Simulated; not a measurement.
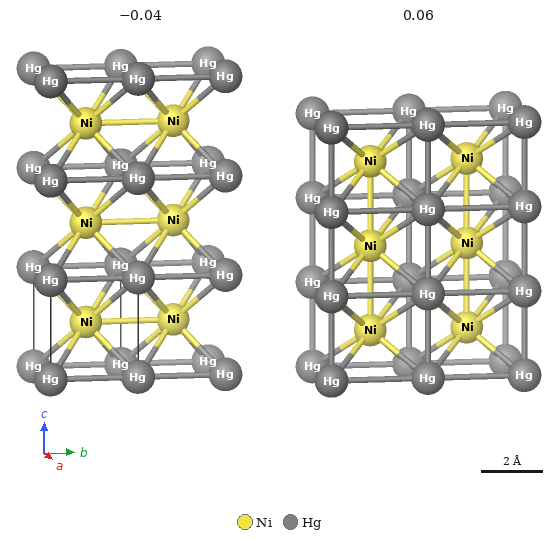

Solid NiHg (set up in P4/mmm), under biaxial strain in the a–b plane (c relaxed, atoms fixed by symmetry), with energies (extrapolated to zero smearing) counted from the relaxed crystal, which is the row at zero. The picture shows the first and the last member. The picture is a ball-and-stick view of the cell of the calculation, repeated 1 × 2 × 3 with one cell outlined, seen slightly off an axis.

Computed with an electronic-structure code: DFT PBEsol, scalar-relativistic, plane waves, PAW. (plane-wave cutoff 420 eV; k-point mesh 14 × 14 × 14; occupations gaussian; smearing width 0.1 eV; no spin polarisation; force threshold 0.008 eV/Å)

```json
{"strain": "−0.04", "energy (meV/atom)": "3.62", "a (Å)": "2.965", "c (Å)": "3.345"}
{"strain": "−0.02", "energy (meV/atom)": "0.87", "a (Å)": "3.026", "c (Å)": "3.213"}
{"strain": "0.0", "energy (meV/atom)": "0.00", "a (Å)": "3.088", "c (Å)": "3.090"}
{"strain": "0.02", "energy (meV/atom)": "0.95", "a (Å)": "3.150", "c (Å)": "2.979"}
{"strain": "0.04", "energy (meV/atom)": "?", "a (Å)": "?", "c (Å)": "?"}
{"strain": "0.06", "energy (meV/atom)": "19.83", "a (Å)": "3.274", "c (Å)": "2.840"}
```

Fill in the missing row.

Answer. A parabola through three neighbouring rows (0.0, 0.02, 0.06) gives, with Lagrange weights, (−0.3333)(0.00) + (1.0000)(0.95) + (0.3333)(19.83) = 7.56 meV/atom. The calculation gives 5.64 meV/atom (a = 3.212 Å, c = 2.897 Å). The estimate is 1.92 meV/atom too high. The miss is large: three rows don't fix the curve here, or the series isn't smooth. From the first member to the last: Hg–Hg 3.345 → 2.840 Å, Ni–Ni 3.345 → 2.840 Å, Hg–Hg 2.965 → 3.274 Å.

The whole series:

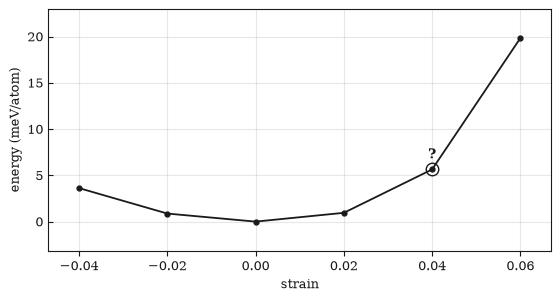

Wall times with 2 atoms in the input, where recorded: PBEsol single point, 6.8 s; PBEsol cell relaxation (5 runs), 64 s to 2.5 min each. They ran on one thread (processor not recorded). This isn't a like-for-like benchmark. The program was a development build.
